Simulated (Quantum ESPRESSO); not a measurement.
**Energy of CsSnI3 along an even scaling of the cell**

System: CsSnI3 (Pm-3m, 5 atoms in the cell).
Method: Kohn-Sham DFT of a periodic cell, PBEsol, GBRV 1.5 PBEsol, no spin polarisation (Quantum ESPRESSO 7.5).

The 7 runs differ only in the geometry, by an even scaling of the cell at fixed fractional positions. The structure derives from an entry of the Crystallography Open Database.

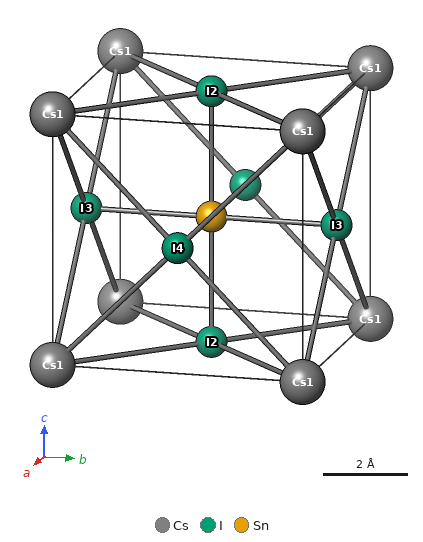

Figure 1. The structure of run 4 (ball-and-stick view of the cell of the calculation, seen slightly off an axis; atoms are numbered from 1 in the order of the input).

**Input of run 4**
```
&CONTROL
  calculation = 'scf'
  prefix = 'pwscf'
  outdir = './tmp'
  pseudo_dir = './pseudo'
  tstress = .true.
  disk_io = 'nowf'
/
&SYSTEM
  ibrav = 0
  nat = 5
  ntyp = 3
  ecutwfc = 68
  ecutrho = 544
  nbnd = 31
  occupations = 'smearing'
  smearing = 'fd'
  degauss = 0.00367493
/
&ELECTRONS
  conv_thr = 1d-09
  electron_maxstep = 120
  mixing_beta = 0.5
/
ATOMIC_SPECIES
Cs   132.9055 cs_pbesol_v1.uspp.F.UPF
I    126.9045 i_pbesol_v1.uspp.F.UPF
Sn   118.7100 sn_pbesol_v1.4.uspp.F.UPF
CELL_PARAMETERS angstrom
   6.2057000000    0.0000000000    0.0000000000
   0.0000000000    6.2057000000    0.0000000000
   0.0000000000    0.0000000000    6.2057000000
ATOMIC_POSITIONS crystal
Cs     0.0000000000    0.0000000000    0.0000000000
I      0.5000000000    0.5000000000    0.0000000000
I      0.5000000000    0.0000000000    0.5000000000
I      0.0000000000    0.5000000000    0.5000000000
Sn     0.5000000000    0.5000000000    0.5000000000
K_POINTS automatic
5 5 5 0 0 0
```

Command:
```bash
OMP_NUM_THREADS=1 mpirun -n 2 pw.x -nk 2 -in pw.in > pw.out
```

Lattice vectors (Å) and fractional positions of run 4:
```
   6.205700    0.000000    0.000000
   0.000000    6.205700    0.000000
   0.000000    0.000000    6.205700
Cs  0.000000  0.000000  0.000000
I   0.500000  0.500000  0.000000
I   0.500000  0.000000  0.500000
I   0.000000  0.500000  0.500000
Sn  0.500000  0.500000  0.500000
```

Run 3 differs from it as follows:
```diff
-   6.2057000000    0.0000000000    0.0000000000
-   0.0000000000    6.2057000000    0.0000000000
-   0.0000000000    0.0000000000    6.2057000000
+   6.1640497518    0.0000000000    0.0000000000
+   0.0000000000    6.1640497518    0.0000000000
+   0.0000000000    0.0000000000    6.1640497518
```

**Results, with one run withheld**

| run | volume per atom (Å³) | free energy per atom, from the lowest run given (meV) | pressure (GPa) | gap on the mesh (eV) |
| --- | --- | --- | --- | --- |
| 1 | 44.929 | 0.95 | 0.33 | 1.67 |
| 2 | 45.885 | 0.00 | −0.06 | 1.69 |
| 3 | 46.841 | ? | ? | ? |
| 4 | 47.797 | 4.56 | −0.73 | 1.72 |
| 5 | 48.753 | 9.61 | −1.01 | 1.74 |
| 6 | 49.709 | 16.23 | −1.26 | 1.76 |
| 7 | 50.665 | 24.24 | −1.47 | 1.78 |

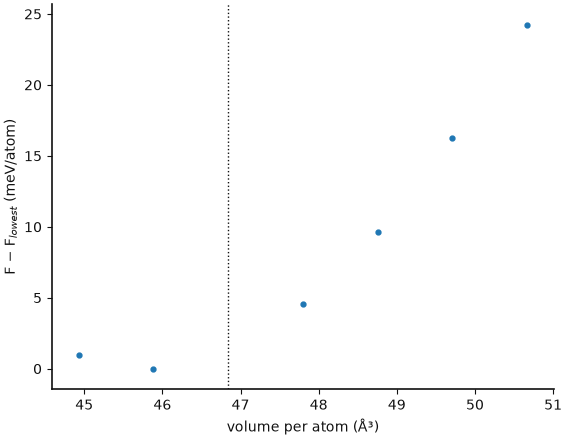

Figure 2. Free energy per atom of the runs given; the dotted line marks run 3.

Estimate the energy of run 3 from the others.

A cubic polynomial in V^(−2/3) (the Birch–Murnaghan form), fitted to the 6 runs given, misses them by under 0.01 meV per atom. With x = V^(−2/3) − 0.07583 Å⁻², it reads F = 4.9764 − 4327 x + 9.2882e+05 x² + 4.112e+06 x³ (meV per atom). At run 3 it gives 1.29 meV per atom, and the run itself gives 1.29. The slope of the fit gives a pressure −dF/dV of −0.39 GPa there, and the run prints −0.41 GPa. The fit has its minimum at 45.795 Å³ per atom, where V d²F/dV² gives 18.2 GPa: the bulk modulus at this level, since symmetry fixes the shape and the positions. The gap on the mesh goes, without turning, from 1.67 eV in run 1 to 1.78 eV in run 7; run 3 has 1.71 eV. These are gaps of this functional on this mesh, which can miss the band edges; they aren't the measured gap.

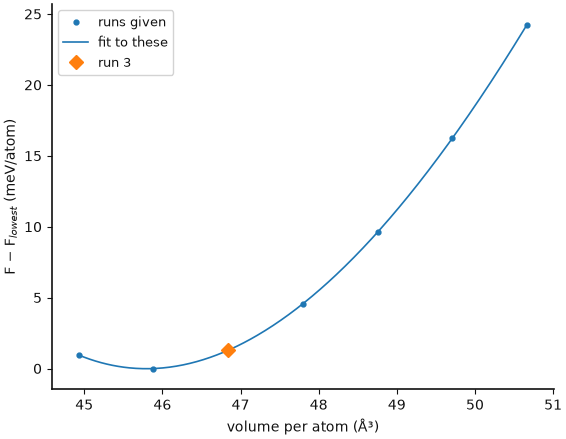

Figure 3. The fit and the withheld run.

**Some lines of the output (run 3)**
```
[...]
     number of k points=    10  Fermi-Dirac smearing, width (Ry)=  0.0037
     total energy              =    -417.50580813 Ry
     total energy              =    -417.54125243 Ry
     total energy              =    -417.54267921 Ry
     total energy              =    -417.54283976 Ry
     total energy              =    -417.54287523 Ry
     total energy              =    -417.54288511 Ry
     total energy              =    -417.54288584 Ry
     total energy              =    -417.54288600 Ry
     the Fermi energy is     4.2760 ev
!    total energy              =    -417.54288604 Ry
     The total energy is F=E-TS. E is the sum of the following terms:
     Computing stress (Cartesian axis) and pressure
          total   stress  (Ry/bohr**3)                   (kbar)     P=       -4.14
```

Time and hardware: 7 timed runs behind this (PBEsol single point; inputs of 5 atoms) took 85 to 99 s of wall time each (median 93 s), on 2 MPI ranks of Arm Neoverse V2. The hosts were shared with other jobs.
